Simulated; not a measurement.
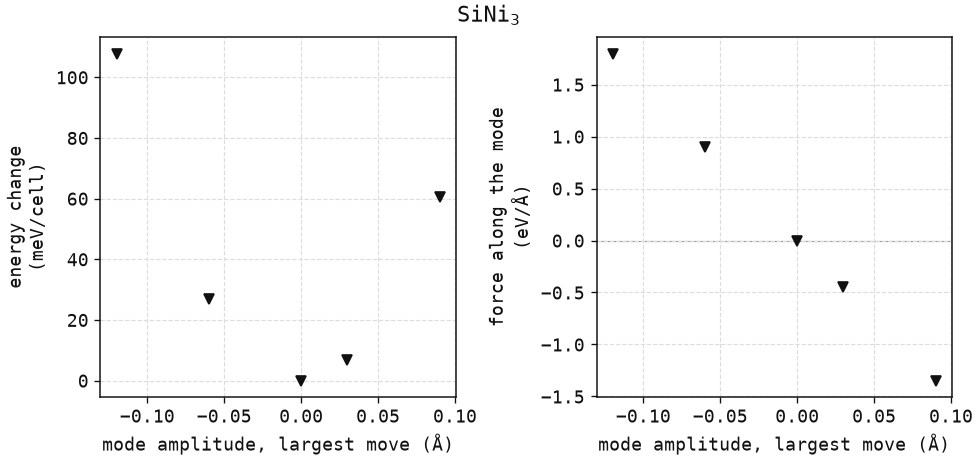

Figure. Energy change and force along the mode against mode amplitude for SiNi₃, space group Pm-3m (No. 221).

The energy rises on both sides of the starting structure, which is therefore the lowest of these points. The energy change is 107.8 meV/cell at mode amplitude −0.12 Å and 60.6 meV/cell at 0.09 Å; the lowest computed point is at mode amplitude 0.00 Å (0.0 meV/cell), and no other minimum shows among the points. The force along the mode falls from 1.80 eV/Å at mode amplitude −0.12 Å to −1.35 eV/Å at 0.09 Å, and changes sign near 0.00 Å.

Computed with an electronic-structure code: a normal mode of the cell frozen into a crystal at growing amplitude, by plane-wave density functional theory with PAW datasets, free energies less that of the undisturbed cell; scalar-relativistic. Level: PBE, no spin polarisation.

| setting | value |
| --- | --- |
| wave cutoff | 420 eV |
| k mesh | 14×14×8 |
| occupations | Gaussian |
| smearing width | 0.15 eV |
| k shift | (0, 0, 0) (mesh steps) |
| start | relaxed |

Structure:
```yaml
crystal:
  lattice:
    - [3.50626, 0.00000, 0.00000]
    - [0.00000, 3.50626, 0.00000]
    - [0.00000, 0.00000, 7.01252]
  atoms:
    - { symbol: Si, position: [0.00000, 0.00000, 0.00000] }
    - { symbol: Si, position: [0.00000, 0.00000, 0.50000] }
    - { symbol: Ni, position: [0.00000, 0.50000, 0.25000] }
    - { symbol: Ni, position: [0.00000, 0.50000, 0.75000] }
    - { symbol: Ni, position: [0.50000, 0.00000, 0.25000] }
    - { symbol: Ni, position: [0.50000, 0.00000, 0.75000] }
    - { symbol: Ni, position: [0.50000, 0.50000, 0.00000] }
    - { symbol: Ni, position: [0.50000, 0.50000, 0.50000] }
```

Displacement pattern for amplitude 1 (x, y, z for each atom, in the order of the cell):
```csv
atom,x,y,z
Si1,0.00,0.00,0.00
Si2,0.00,0.00,0.00
Ni3,0.43,0.90,0.00
Ni4,-0.43,-0.90,0.00
Ni5,0.62,0.62,0.00
Ni6,-0.62,-0.62,0.00
Ni7,0.00,0.00,0.00
Ni8,0.00,0.00,0.00
```

Caveats: no spin polarisation, a magnetic state may lie lower.

Timing: 5 of the runs behind this (PBE single point; inputs of 8 atoms) took 32 to 87 s of wall time each (median 76 s), on 2 threads of Intel Xeon Platinum 8375C (Ice Lake). Launch command: `dft run input.yaml --threads 2 --pin off --max-ram 5120MiB --backend cpu --events-out ev --progress --plain --runs-dir out`. The hosts were shared with other jobs. The program was a development build.
